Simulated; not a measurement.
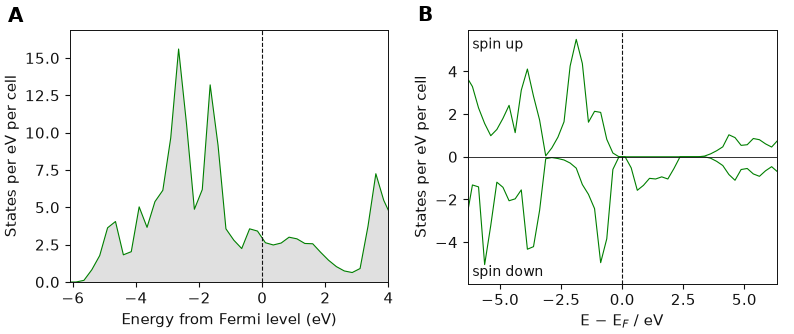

Two computed total densities of states (energies from the Fermi level, put mid-gap where there is a gap).

**Match each plot to its system.**
1. TlNiF₃, space group Pm-3m, 5 atoms in the cell, a structure borrowed from another compound; PBE, the program
2. CaNiGeH, space group P4/nmm (No. 129), 8 atoms in the cell, a database entry, rescaled; r2SCAN, no spin polarisation, the program

A is 2 (CaNiGeH: metal, 8 atoms in the cell); B is 1 (TlNiF₃: gap 0.7 eV, 5 atoms in the cell).

Time and hardware: of two timed runs behind this (inputs of 5 to 8 atoms), the shorter took 44 s of wall time and the longer 55 s, on one thread (processor not recorded). The program was a development build.
